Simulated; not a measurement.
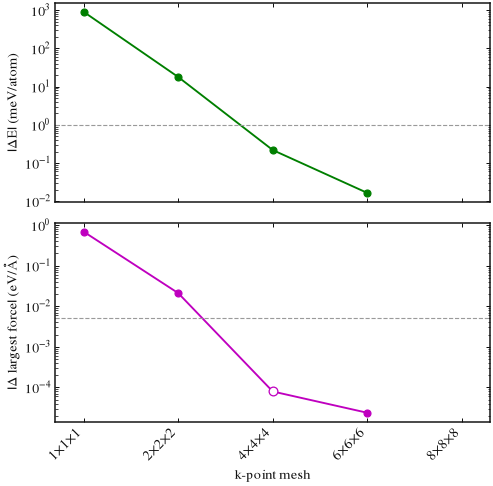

Convergence test: the k-point mesh is varied and all else is held.
System: Al3GaN4 (P-43m, 8 atoms in the cell).
Method: DFT PBE, scalar-relativistic, plane waves, PAW; cutoff 420 eV, Gaussian smearing of 0.02 eV.
ΔE is the free energy less its value at the densest setting, 8×8×8.
Dashed lines or grey bands mark the tolerance: 1 meV/atom and 0.005 eV/Å.
On logarithmic panels, open markers lie below the reference value and filled ones above.

**What is enough for the free energy to 1 meV/atom?**

The free energy is within 1 meV/atom of the densest setting's value from 4×4×4 on. It is off by 910 meV/atom at 1×1×1 and 18 meV/atom at 2×2×2 (always above it). The system has a gap, so the error falls steeply with the mesh.

**How does the largest force behave (tolerance 0.005 eV/Å)?**

The largest force is within 0.005 eV/Å of the densest setting's value from 4×4×4 on. It is off by 0.69 eV/Å at 1×1×1 and 0.021 eV/Å at 2×2×2.

Cost: 5 timed runs behind this (PBE single point; inputs of 8 atoms) took 1.2 to 6.6 s of wall time each (median 2.7 s), on 2 threads of Intel Xeon at 2.5 GHz (Skylake/Cascade Lake). The hosts were shared with other jobs. The program was a development build.
